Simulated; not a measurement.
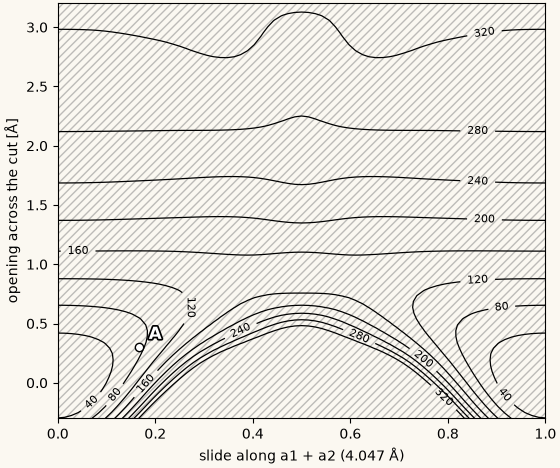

AlNi (Pm-3m, No. 221; 6 atoms in the cell). 
- Rigid slide and opening across a plane, one cut a cell; the plane is (1 0 0) of the conventional cell, and the faces at the cut hold Ni and Al.
- The first coordinate is: slide along a1 + a2 (4.047 Å); the second: opening across the cut.
- Nothing is relaxed (rigid halves).
- The grid has 12 × 7 points; 44 points were computed and 32 follow by symmetry. At 8 points there is no value (left out of the scan, as a rule where atoms come close).
- Points are written as (first, second).
- All energies are given in meV/Å² relative to the lowest grid point.
- The runs have no spin polarisation; a magnetic state may lie lower.
- Method: DFT PBEsol, scalar-relativistic, plane waves, PAW. Settings: cutoff 520 eV, k-mesh 15×15×5 in the order of the run's cell vectors, gaussian smearing 0.15 eV, no spin polarisation.

The picture shows contour lines labelled in meV/Å² (none above 320), hatched blanks where no value was computed, the point A. Between grid points the surface is interpolated.

Q: Which way does the force act at A, and how strong is it?

A: A, at (0.167, 0.3 Å), is not a stationary point. The computed force is 700 meV/Å² for each unit of the axis towards smaller values of slide along a1 + a2 (4.047 Å) and 41 meV/Å² for each Å towards larger values of opening across the cut.

PAW datasets: the set soft_1.

Timing: the run behind this (6 atoms in its input) needed 27 min of wall time on 4 threads of Arm Neoverse V1. Launch command: `dft run input.yaml --threads 4 --pin off --max-ram 8192MiB --backend cpu --events-out ev --progress --plain --runs-dir out`. The host was shared with other jobs. The program was a development build.
